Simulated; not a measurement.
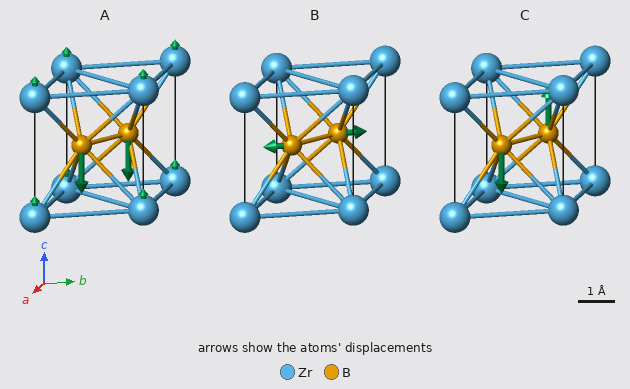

Three optical modes of solid ZrB2 at the zone centre, in no order (one member of each degenerate set). The green arrows give the relative displacements of the atoms. A ball-and-stick model of the cell of the calculation, seen slightly off an axis.

Level of theory: DFT PBE, scalar-relativistic, plane waves, PAW. Set-up: plane-wave cutoff 420 eV; k-point mesh 18 × 18 × 14; occupations fermi dirac; smearing width 0.15 eV; no spin polarisation.

The frequencies depend somewhat on the k-mesh and the smearing.

> Rank the modes by frequency, softest first.

A (466 cm⁻¹), C (550 cm⁻¹), B (765 cm⁻¹). A, A₂u: The B sublattice moves against the Zr sublattice, along c; the kinetic energy is shared as B 81 %, Zr 19 %. C, B₁g: The Zr atoms stay at rest; all motion is along c; atoms of one kind move against one another, with no net shift of their sublattice. B, E₂g: The Zr atoms stay at rest; all motion is along b; atoms of one kind move against one another, with no net shift of their sublattice; it stretches short B–B bonds (1.83 Å). The crystal is metallic in this run.

The PBE phonon run behind this took 5.8 min on one thread of AMD EPYC 9R45 (Zen 5), with a peak memory of 1.8 GiB. The command was `dft run input.yaml --threads 1 --pin off --max-ram 2560MiB --backend cpu --events-out ev --progress --plain --runs-dir out`. The host was shared, so the time is rough. The program was a development build.
